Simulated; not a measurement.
```
Cs I
1.0
     4.56670    0.00000    0.00000
     0.00000    4.56670    0.00000
     0.00000    0.00000    4.56670
Cs I
1 1
Cartesian
  0.0000 0.0000 0.0000
  2.2833 2.2833 2.2833
```

Space group Pm-3m.

All numbers below come from Kohn-Sham DFT of a periodic cell, PBE, built-in PAW.

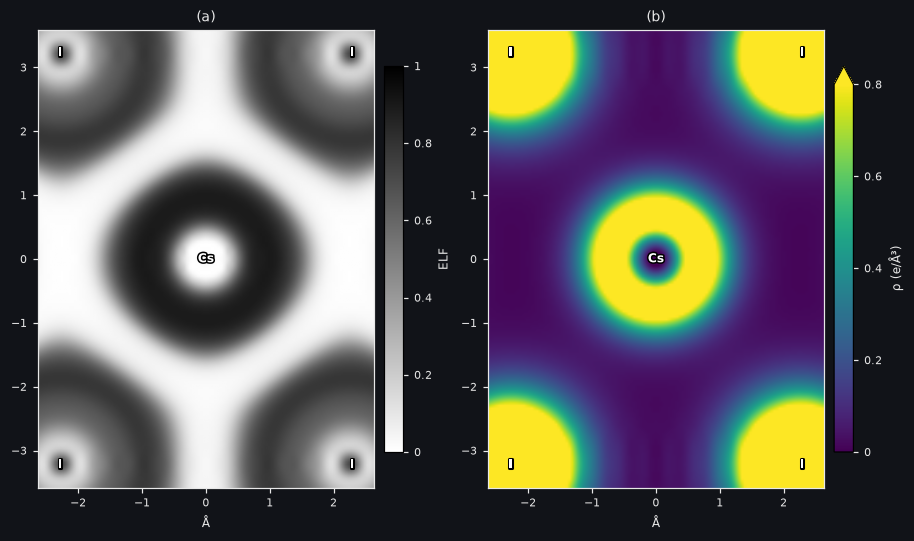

CsI. (a) electron localisation function; (b) valence electron density on the (101̄) plane of the conventional cell.

The density is the valence pseudo-density of a PAW calculation; it isn't the true density close to the nuclei.

Q: What does the map show?

A: The plane passes through Cs and I nuclei.
Cs–I (3.95 Å): ρ at the midpoint is about 0.06 e/Å³; the ELF peaks at about 0.80 in the valence shell of I, 1.3 Å from its nucleus, and drops to about 0.05 between the two atoms: an ionic contact with no shared pair.
Between the atoms the lowest density in this plane is 0.01 e/Å³.
The features right at Cs lie inside the PAW spheres, where the map follows smoothed inner orbitals and isn't to be read closely.

Run time: the PBE single point behind this (2 atoms in its input) took 2.5 s of wall time on 2 threads of Intel Xeon at 2.5 GHz (Skylake/Cascade Lake), with a peak memory of 0.39 GiB. The host was shared, so the time is rough. The program was a development build.
